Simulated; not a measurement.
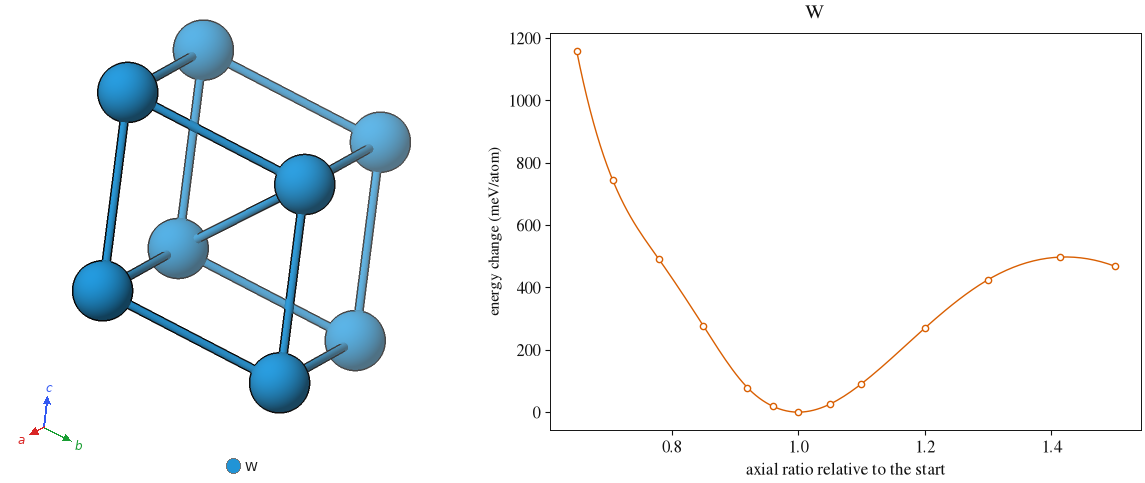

The figure shows the energy change against relative axial ratio for W, space group Im-3m (No. 229). The cell is drawn beside the plot.

Structure:
```yaml
crystal:
  lattice:
    - [-1.57718, 1.57718, 1.57718]
    - [1.57718, -1.57718, 1.57718]
    - [1.57718, 1.57718, -1.57718]
  atoms:
    - { symbol: W, position: [0.00000, 0.00000, 0.00000] }
```

How it was computed, with an electronic-structure code: deformation of a crystal at fixed volume, lengths along the axis scaled against those across it, fractional coordinates fixed, by plane-wave density functional theory with PAW datasets, free energies less that of the undisturbed cell, pressure positive in compression; scalar-relativistic. Level: PBEsol, no spin polarisation.

wave cutoff 420 eV; k mesh 30×30×30; occupations Gaussian; smearing width 0.15 eV; k shift (0, 0, 0) (mesh steps); start relaxed; path tetragonal; axis direction (0, 0, 1) (Cartesian unit vector).

From this curve and the settings, what does the calculation give for the pressure at the same points?

The pressure goes from 29.5 GPa at relative axial ratio 0.650 to 5.6 GPa at 1.500, not monotonically, with a low of −0.1 GPa at 1.000.

```tsv
axial ratio relative to the start	pressure (GPa)
0.650	29.5
0.707	18.2
0.780	9.3
0.850	4.3
0.920	1.1
0.960	0.2
1.000	-0.1
1.050	0.3
1.100	1.3
1.200	3.9
1.300	5.3
1.414	5.5
1.500	5.6
```

Time and hardware: 13 of the runs behind this (PBEsol single point) took 4.6 to 12 s of wall time each (median 9.2 s), on one thread of Intel Xeon 6975P-C (Granite Rapids). Launch command: `dft run input.yaml --threads 1 --pin off --max-ram 2560MiB --backend cpu --events-out ev --progress --plain --runs-dir out`. The hosts were shared, so the times are rough. The program was a development build.
